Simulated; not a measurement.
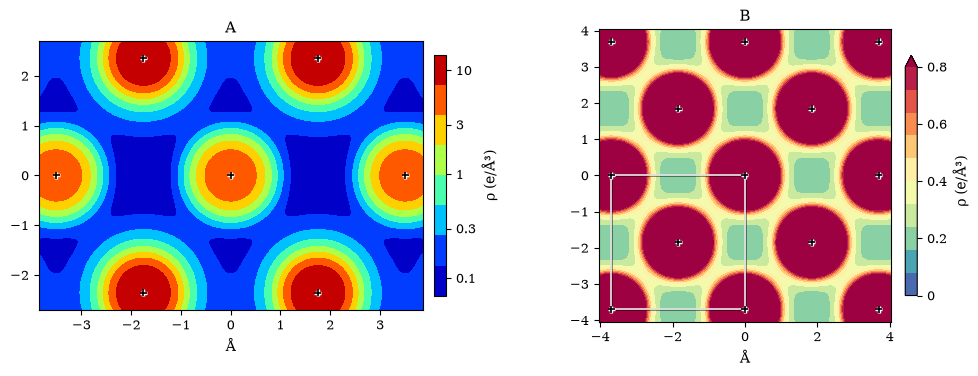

The valence pseudo-density of 2 systems, each on a plane through atoms (crosses mark nuclei in the plane).

The calculation used DFT r2SCAN, scalar-relativistic, plane waves, PAW.

System 1: CaPd, the (110) plane of the conventional cell. Space group P4/mmm; a structure from a database of computed crystals, not necessarily the ambient phase; changed on purpose from its base cell (strain -0.050 along x and y, +0.000 along z, atoms carried along); computed pressure about 8 GPa in this cell.

```xyz
2
Lattice="3.3304 0.0000 0.0000 0.0000 3.3304 0.0000 0.0000 0.0000 3.5057" Properties=species:S:1:pos:R:3 pbc="T T T"
Ca    0.0000    0.0000    0.0000
Pd    1.6652    1.6652    1.7528
```

System 2: Pd, the (100) plane of the conventional cell. Space group Fm-3m; changed on purpose from its base cell (strain -0.050 along x and y, -0.050 along z, atoms carried along); computed pressure about 49 GPa in this cell.

```
Pd
1.0
     3.69531    0.00000    0.00000
     0.00000    3.69531    0.00000
     0.00000    0.00000    3.69531
Pd
4
Direct
  0.00000 0.00000 0.00000
  0.50000 0.50000 0.00000
  0.50000 0.00000 0.50000
  0.00000 0.50000 0.50000
```

Question: Which map belongs to which system?

Answer: Panel A is system 1, CaPd: the plane holds Ca and Pd. Ca–Pd (2.94 Å): ρ is about 0.17 e/Å³ halfway, with its minimum of 0.15 e/Å³ about 1.3 Å from Ca. Panel B is system 2, Pd: the plane holds Pd. Pd–Pd (2.61 Å): the density is about 0.38 e/Å³ at the midpoint.

Of two timed runs behind this (r2SCAN single point), the shorter needed 11 s of wall time and the longer 61 s, on one thread (processor not recorded). Launch command: `dft run input.yaml --threads 1 --pin off --max-ram 1228MiB --backend cpu --events-out ev --progress --plain --runs-dir out`. The program was a development build.
